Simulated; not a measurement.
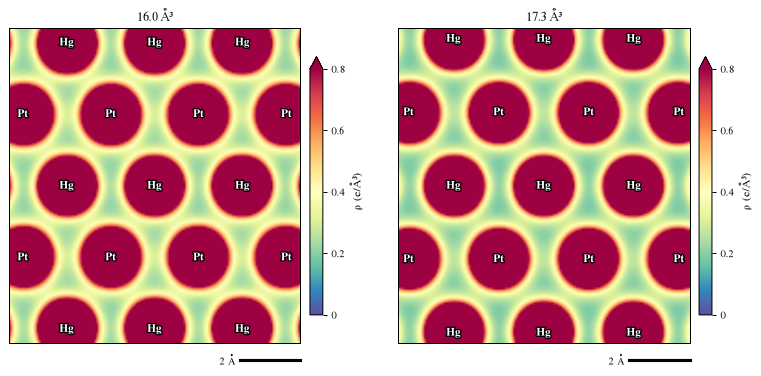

HgPt. The valence charge density (pseudo) of cells scaled evenly to different volumes (given per atom above each panel), on the (011̄) plane of each (indices in the axes of the cell below), at one length scale and on one colour scale.

Computed with an electronic-structure code, DFT, PBE, PAW with the program's default frozen-core files, scalar-relativistic.

Core electrons are frozen (PAW), and the valence fields are smoothed inside the atomic spheres.

The largest cell:

```
Hg Pt
1.0
     2.99555    0.00000    0.00000
     0.00000    2.99555    0.00000
     0.00000    0.00000    3.85661
Hg Pt
1 1
Direct
  0.00000 0.00000 0.00000
  0.50000 0.50000 0.50000
```

| volume (Å³/atom) | Hg–Pt contact in the plane (Å) | ρ at its midpoint (e/Å³) | pressure (GPa) | 
| --- | --- | --- | --- |
| 16.04 | 2.793 | 0.345 | 24.3 | 
| 16.88 | 2.841 | ? | ? | 
| 17.30 | 2.864 | 0.302 | 7.1 | 

Estimate the missing row, and compare with the calculation.

Over the known rows ln ρ falls by 1.87 per Å of Hg–Pt distance (the line through the two), which gives 0.315 e/Å³ at 2.841 Å; the calculation gives 0.316 e/Å³. For the pressure, a straight line in volume between the neighbouring rows gives 12.8 GPa; the calculation gives 11.9, lower because pressure rises ever faster on compression.

Timing: 3 timed runs behind this (inputs of 2 atoms) needed 10 to 21 s of wall time each, on one thread (processor not recorded). Launch command: `dft run input.yaml --threads 1 --pin off --max-ram 2048MiB --backend cpu --events-out ev --progress --plain --runs-dir out`. The program was a development build.
